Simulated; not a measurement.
## Single-point calculation of TiNb$_{11}$O$_{30}$ (part 2 of 2)

Continued. System: TiNb$_{11}$O$_{30}$ (defect cell, 42 atoms in the cell). Method: DFT PBE, scalar-relativistic, plane waves, PAW, spin-polarised; cutoff 420 eV, 2×2×1 k-mesh, Gaussian smearing of 0.05 eV, collinear spins. The structure derives from a Materials Project entry.

**Output, continued**
```
  k-point 0 ↑: bands = ["-50.4352", "-49.0286", "-49.0259", "-49.0166", "-49.0158", "-49.0006", "-48.9946", "-48.9911", "-48.9765", "-48.9558", "-48.9186", "-48.8836", "-26.7447", "-26.7221", "-26.7170", "-25.3653", "-25.3450", "-25.3268", "-25.3111", "-25.3063", "-25.2956", "-25.2844", "-25.2684", "-25.2637", "-25.2570", "-25.2487", "-25.2421", "-25.2329", "-25.2302", "-25.2268", "-25.2115", "-25.2085", "-25.1909", "-25.1876", "-25.1714", "-25.1583", "-25.1413", "-25.1295", "-25.1228", "-25.1176",
      "-25.0969", "-25.0830", "-25.0743", "-25.0636", "-25.0510", "-25.0497", "-25.0247", "-24.9915", "-11.8510", "-11.6384", "-11.2945", "-11.2838", "-11.2267", "-11.2029", "-11.0139", "-10.9764", "-10.9715", "-10.9053", "-10.7699", "-10.7165", "-10.7052", "-10.6702", "-10.6197", "-10.5686", "-10.5572", "-10.5127", "-10.4875", "-10.4253", "-10.4197", "-10.3973", "-10.3542", "-10.2064", "-9.9387", "-9.9141", "-9.8677", "-9.7741", "-9.6801", "-9.5659", "0.4864", "0.4995",
      "0.5325", "0.5708", "0.5936", "0.8392", "0.8430", "0.9869", "1.0355", "1.2701", "1.3617", "1.3783", "1.4112", "1.4412", "1.4485", "1.4681", "1.5846", "1.6361", "1.6461", "1.7016", "1.8957", "1.9239", "1.9306", "1.9872", "2.0003", "2.0652", "2.1094", "2.1751", "2.3000", "2.3207", "2.3675", "2.4677", "2.4887", "2.6771", "2.7110", "2.8438", "2.8823", "2.9542", "3.0002", "3.0349", "3.0493", "3.1024",
      "3.1488", "3.1651", "3.2782", "3.3701", "3.3921", "3.4740", "3.5213", "3.5504", "3.5641", "3.5914", "3.6290", "3.6521", "3.7508", "3.7851", "3.8230", "3.8355", "3.8741", "3.9246", "4.1118", "4.1502", "4.1644", "4.2341", "4.2444", "4.2655", "4.2766", "4.3263", "4.3384", "4.3682", "4.3793", "4.4363", "4.6195", "4.7154", "4.8003", "4.8420", "4.8684", "4.8746", "4.9437", "4.9913", "5.0248", "5.0384",
      "5.0690", "5.3037", "5.3131", "5.3775", "5.4114", "5.4758", "5.4809", "5.6751", "8.3226", "8.6287", "8.6519", "8.6687", "8.6900", "8.7157", "8.9045", "9.1073", "9.2358", "9.2939", "9.5876", "9.6137", "9.6843", "9.7125", "9.8167", "9.8255"]
  k-point 1 ↑: bands = ["-50.4352", "-49.0284", "-49.0260", "-49.0166", "-49.0159", "-49.0006", "-48.9946", "-48.9911", "-48.9765", "-48.9558", "-48.9186", "-48.8836", "-26.7446", "-26.7221", "-26.7170", "-25.3509", "-25.3387", "-25.3276", "-25.3176", "-25.3139", "-25.3016", "-25.2909", "-25.2869", "-25.2670", "-25.2619", "-25.2614", "-25.2433", "-25.2320", "-25.2269", "-25.2203", "-25.2075", "-25.1907", "-25.1820", "-25.1732", "-25.1691", "-25.1539", "-25.1361", "-25.1326", "-25.1230", "-25.1139",
      "-25.0927", "-25.0827", "-25.0757", "-25.0643", "-25.0616", "-25.0469", "-25.0356", "-24.9966", "-11.6058", "-11.5844", "-11.5381", "-11.4730", "-11.1507", "-11.1147", "-11.0995", "-11.0283", "-10.9865", "-10.9298", "-10.7420", "-10.6999", "-10.6749", "-10.6603", "-10.6221", "-10.6015", "-10.5564", "-10.5261", "-10.4391", "-10.4179", "-10.4023", "-10.3915", "-10.3341", "-10.2000", "-9.9704", "-9.9320", "-9.8592", "-9.7692", "-9.6344", "-9.5681", "0.6698", "0.6975",
      "0.7360", "0.7598", "0.7833", "0.8447", "0.8841", "0.9681", "0.9930", "1.0000", "1.0669", "1.1020", "1.1114", "1.1858", "1.3245", "1.4386", "1.4830", "1.4952", "1.5993", "1.6491", "1.7287", "1.7895", "1.9015", "1.9834", "2.1244", "2.1973", "2.4145", "2.4377", "2.4521", "2.4957", "2.5527", "2.5897", "2.6890", "2.6997", "2.7772", "2.8075", "2.8480", "2.8898", "2.9091", "3.0362", "3.0575", "3.0758",
      "3.1023", "3.1510", "3.2199", "3.2777", "3.3559", "3.4347", "3.4516", "3.5303", "3.6428", "3.6641", "3.7057", "3.7752", "3.8050", "3.8404", "3.8951", "3.9811", "3.9948", "4.0195", "4.0291", "4.0922", "4.0988", "4.1086", "4.1620", "4.1820", "4.1953", "4.2605", "4.2916", "4.3299", "4.3855", "4.6139", "4.6505", "4.7209", "4.7500", "4.7811", "4.8786", "4.8850", "4.9045", "4.9211", "4.9235", "5.0118",
      "5.0160", "5.1091", "5.1469", "5.3623", "5.5002", "5.5498", "5.6468", "5.7977", "8.4405", "8.6718", "8.6990", "8.7143", "8.7727", "8.8622", "8.8969", "9.2105", "9.2816", "9.4159", "9.4709", "9.5642", "9.6405", "9.7158", "9.9331", "10.0045"]
  k-point 2 ↑: bands = ["-50.4352", "-49.0285", "-49.0259", "-49.0174", "-49.0152", "-49.0006", "-48.9946", "-48.9911", "-48.9765", "-48.9558", "-48.9186", "-48.8836", "-26.7446", "-26.7221", "-26.7170", "-25.3497", "-25.3390", "-25.3285", "-25.3179", "-25.3089", "-25.3013", "-25.2949", "-25.2851", "-25.2672", "-25.2657", "-25.2588", "-25.2453", "-25.2347", "-25.2255", "-25.2170", "-25.2104", "-25.1905", "-25.1784", "-25.1738", "-25.1707", "-25.1543", "-25.1365", "-25.1314", "-25.1271", "-25.1103",
      "-25.0923", "-25.0822", "-25.0755", "-25.0652", "-25.0622", "-25.0469", "-25.0350", "-24.9967", "-11.6055", "-11.5821", "-11.5383", "-11.4719", "-11.1510", "-11.1150", "-11.0989", "-11.0347", "-10.9768", "-10.9356", "-10.7408", "-10.7004", "-10.6737", "-10.6615", "-10.6230", "-10.5994", "-10.5531", "-10.5325", "-10.4347", "-10.4138", "-10.4021", "-10.3915", "-10.3415", "-10.2005", "-9.9655", "-9.9356", "-9.8601", "-9.7707", "-9.6347", "-9.5682", "0.6366", "0.6713",
      "0.7140", "0.7459", "0.7689", "0.8452", "0.8721", "0.9535", "0.9725", "0.9947", "1.0719", "1.0869", "1.1163", "1.2000", "1.3260", "1.4276", "1.4935", "1.5307", "1.6343", "1.6836", "1.7291", "1.8040", "2.0510", "2.1181", "2.1743", "2.2408", "2.4091", "2.4243", "2.4333", "2.5138", "2.5338", "2.5704", "2.5836", "2.6267", "2.6990", "2.7791", "2.7901", "2.8250", "2.9016", "3.0543", "3.0690", "3.0833",
      "3.1041", "3.1168", "3.2678", "3.3919", "3.3979", "3.4578", "3.4649", "3.5344", "3.5754", "3.5964", "3.6468", "3.7344", "3.7874", "3.7977", "3.8794", "3.9323", "3.9943", "4.0235", "4.0284", "4.0559", "4.0913", "4.2060", "4.2146", "4.2577", "4.3029", "4.3498", "4.3583", "4.3856", "4.4473", "4.6245", "4.6376", "4.7707", "4.7900", "4.7947", "4.8384", "4.8489", "4.8701", "4.8954", "4.9329", "4.9599",
      "4.9835", "5.0664", "5.0763", "5.3462", "5.4074", "5.4901", "5.6470", "5.7949", "8.4429", "8.6712", "8.6937", "8.7135", "8.7677", "8.8586", "8.8912", "9.1880", "9.1965", "9.4089", "9.4550", "9.5717", "9.6819", "9.7337", "9.9268", "10.0120"]
  k-point 3 ↓: bands = ["-50.4352", "-49.0284", "-49.0259", "-49.0170", "-49.0155", "-49.0006", "-48.9946", "-48.9912", "-48.9765", "-48.9558", "-48.9186", "-48.8836", "-26.7446", "-26.7221", "-26.7170", "-25.3623", "-25.3431", "-25.3209", "-25.3094", "-25.2968", "-25.2944", "-25.2855", "-25.2744", "-25.2682", "-25.2601", "-25.2508", "-25.2409", "-25.2399", "-25.2310", "-25.2222", "-25.2194", "-25.2123", "-25.1996", "-25.1876", "-25.1675", "-25.1521", "-25.1380", "-25.1296", "-25.1229", "-25.1187",
      "-25.0973", "-25.0819", "-25.0742", "-25.0621", "-25.0511", "-25.0487", "-25.0247", "-24.9914", "-11.7765", "-11.7048", "-11.2989", "-11.2488", "-11.2013", "-11.1794", "-11.0472", "-11.0083", "-10.9877", "-10.9226", "-10.7909", "-10.7639", "-10.7096", "-10.6430", "-10.6173", "-10.5882", "-10.5260", "-10.5171", "-10.5041", "-10.4167", "-10.4041", "-10.3895", "-10.3379", "-10.1869", "-9.9461", "-9.9195", "-9.8613", "-9.7751", "-9.6892", "-9.5537", "0.4779", "0.4906",
      "0.5193", "0.5509", "0.5536", "0.7137", "0.8503", "0.9883", "1.0612", "1.2271", "1.2944", "1.3445", "1.4105", "1.4712", "1.4884", "1.5254", "1.6000", "1.6957", "1.7353", "1.7858", "1.8045", "1.8424", "1.8867", "1.9326", "1.9720", "2.0048", "2.1732", "2.1947", "2.3229", "2.3770", "2.5233", "2.5345", "2.5929", "2.6072", "2.7817", "2.8805", "2.8907", "2.9547", "2.9744", "3.0110", "3.1371", "3.1608",
      "3.1764", "3.2224", "3.2304", "3.3190", "3.4036", "3.4597", "3.5071", "3.5207", "3.6018", "3.6893", "3.7004", "3.7207", "3.7591", "3.7869", "3.8235", "3.8358", "3.8775", "3.9871", "4.0227", "4.1073", "4.1478", "4.1872", "4.2368", "4.2680", "4.2811", "4.2939", "4.2950", "4.4045", "4.5045", "4.5607", "4.6113", "4.6267", "4.6372", "4.7709", "4.8490", "4.8657", "4.9341", "4.9359", "4.9670", "5.0449",
      "5.0752", "5.1071", "5.1485", "5.3930", "5.4128", "5.4968", "5.5131", "5.6419", "8.1178", "8.6329", "8.6544", "8.6642", "8.7012", "8.7161", "8.8768", "8.9853", "9.0277", "9.3099", "9.6506", "9.6656", "9.7953", "9.8428", "9.8731", "9.9262"]
--- Löwdin populations: 42 sites ---
  site symbol       q [e]    m [muB]
     0     Ti     10.6286    -0.0000
     1     Nb     11.4218     0.0000
     2     Nb     11.4304    -0.0000
     3     Nb     11.4197     0.0000
     4     Nb     11.4204     0.0000
     5     Nb     11.4208     0.0000
     6     Nb     11.4177    -0.0000
     7     Nb     11.4194    -0.0000
     8     Nb     11.4339    -0.0000
     9     Nb     11.4171    -0.0000
    10     Nb     11.4216    -0.0000
    11     Nb     11.4197    -0.0000
    12      O      6.5313     0.0000
    13      O      6.5077    -0.0000
    14      O      6.4969     0.0000
    15      O      6.5133    -0.0000
    16      O      6.5096    -0.0000
    17      O      6.5190    -0.0000
    18      O      6.5108     0.0000
    19      O      6.5152     0.0000
    20      O      6.5193     0.0000
    21      O      6.5129     0.0000
    22      O      6.5128     0.0000
    23      O      6.5095     0.0000
    24      O      6.5437     0.0000
    25      O      6.5471     0.0000
    26      O      6.5389     0.0000
    27      O      6.5485     0.0000
    28      O      6.5446     0.0000
    29      O      6.5429     0.0000
    30      O      6.6345     0.0000
    31      O      6.6356     0.0000
    32      O      6.6230     0.0000
    33      O      6.6377     0.0000
    34      O      6.6320     0.0000
    35      O      6.6331     0.0000
    36      O      6.6212    -0.0000
    37      O      6.6314    -0.0000
    38      O      6.6341    -0.0000
    39      O      6.6289    -0.0000
    40      O      6.6429    -0.0000
    41      O      6.6340    -0.0000
  spilling = 0.005125 (of n_electrons = 335.000000)
--- Band densities, each state counted as filled ---
  window                                       electrons  max residual (eV)  cut levels
  e_range: [-0.25, 0.25]             2.750000 + 2.750000             3.5e-6           0
  e_range: [-1.2, 0]               18.250000 + 18.250000             5.0e-6           0
  e_range: [0, 1.2]                  0.500000 + 0.500000             2.2e-6           0
```

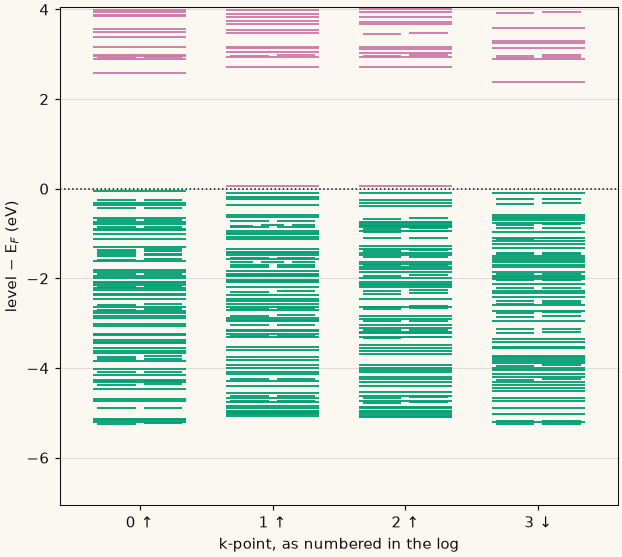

*Kohn–Sham levels near the Fermi level (dotted) at the few k-points that the log prints; levels within 0.02 eV of each other stand side by side.*

The system is metallic on the full mesh.

**Key numbers**

```csv
quantity,value
outcome,converged
electrons treated,335
free energy,−69634.2230 eV
Fermi energy,5.733 eV
gap on the k-point mesh,none (metallic)
net moment of the cell,0.00 μB
integrated absolute moment,0.00 μB
largest force (length of the vector),0.035 eV/Å
wall time,2.2 min (CPU time 8.9 min)
peak memory,2.9 GiB
```

The program warns: no lower state was ruled out. The k-point mesh may be coarse for a cell of this size, so the results may not be converged.

Hardware used: 4 threads of Arm Neoverse V2. The host was shared with other jobs. The program was a development build.
